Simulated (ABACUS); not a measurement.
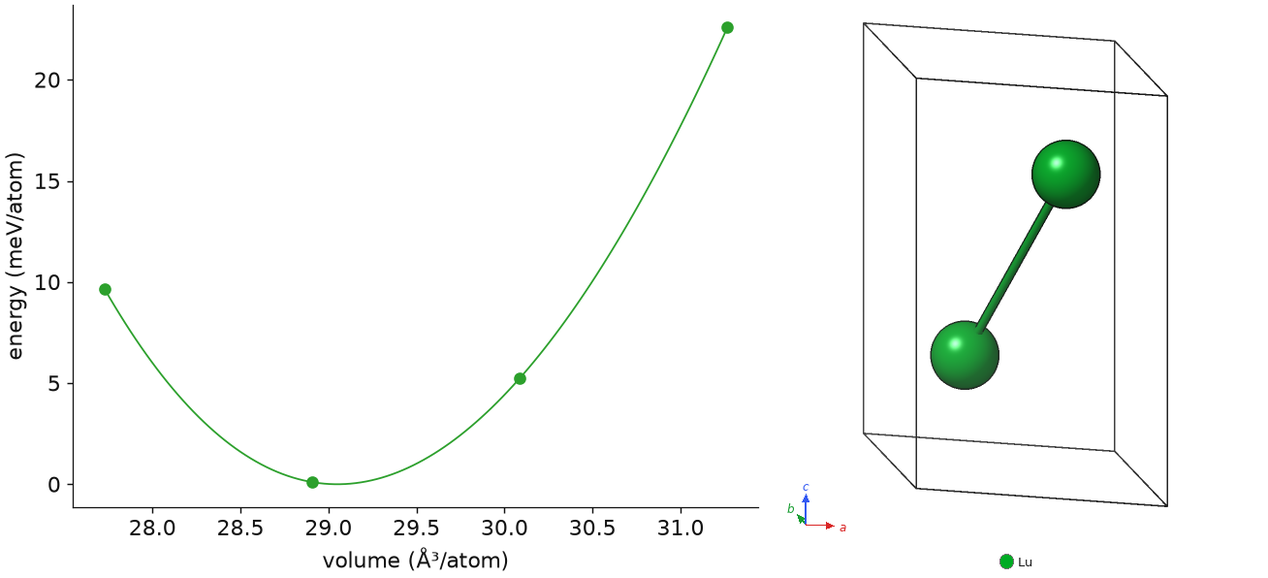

The picture above shows the energy against volume for Lu, space group P6_3/mmc (No. 194). The conventional cell is drawn beside the plot.

Cell as given: a = 3.503 Å, b = 3.503 Å, c = 5.551 Å, α = 90.00°, β = 90.00°, γ = 120.00°; 2 atoms.

Computed with ABACUS 3.10.1: DFT in plane waves or numerical atomic orbitals with pseudopotentials, no spin polarisation; energies at scaled volumes of the given cell, shape and fractions fixed, counted from the fit's minimum, third-order Birch-Murnaghan fit. Level: PBE.

| setting | value |
| --- | --- |
| k mesh | 6×6×4 |
| occupations | Fermi–Dirac |
| smearing width | 0.05 eV |
| potentials | PseudoDojo NC SR 0.4.1 PBE standard |
| wave cutoff | 1361 eV |
| density cutoff | 5442 eV |
| program settings | basis pw |

This calculation gives: equilibrium volume 29.05 Å³/atom and bulk modulus 47.9 GPa.

Now the level changes from PBE to BLYP. How do these quantities change?

The equilibrium volume rises from 29.05 to 29.55 Å³/atom (+1.7 %) and the bulk modulus falls from 47.9 to 46.2 GPa (−3.5 %).

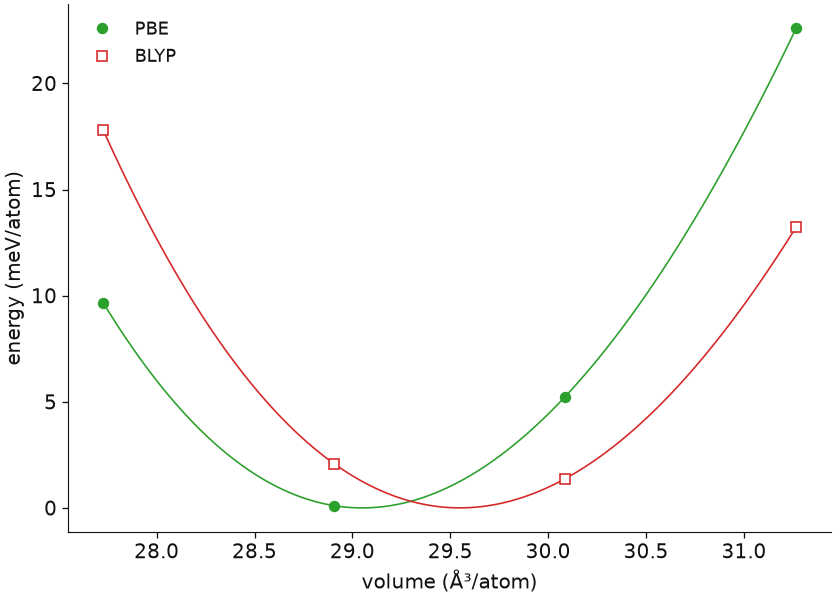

The two results together.

For both, limits of the calculation: coarse k mesh; the atomic fractions, and in a volume scan the shape, are frozen while scaling, which makes layered, chain and framework solids too stiff.

V0 and the bulk modulus come from third-order Birch–Murnaghan fits.

Wall time of the runs with 2 atoms in the input: BLYP equation of state (5 runs), 25 s to 1.8 min each; PBE equation of state (5 runs), 25 s to 1.9 min each. They ran on 4 MPI ranks of Intel Xeon Platinum 8259CL (Skylake/Cascade Lake). Launch command: `OMP_NUM_THREADS=1 mpirun -np 4 abacus > log`. The times give a sense of scale, and aren't a controlled comparison. The hosts were shared with other jobs.
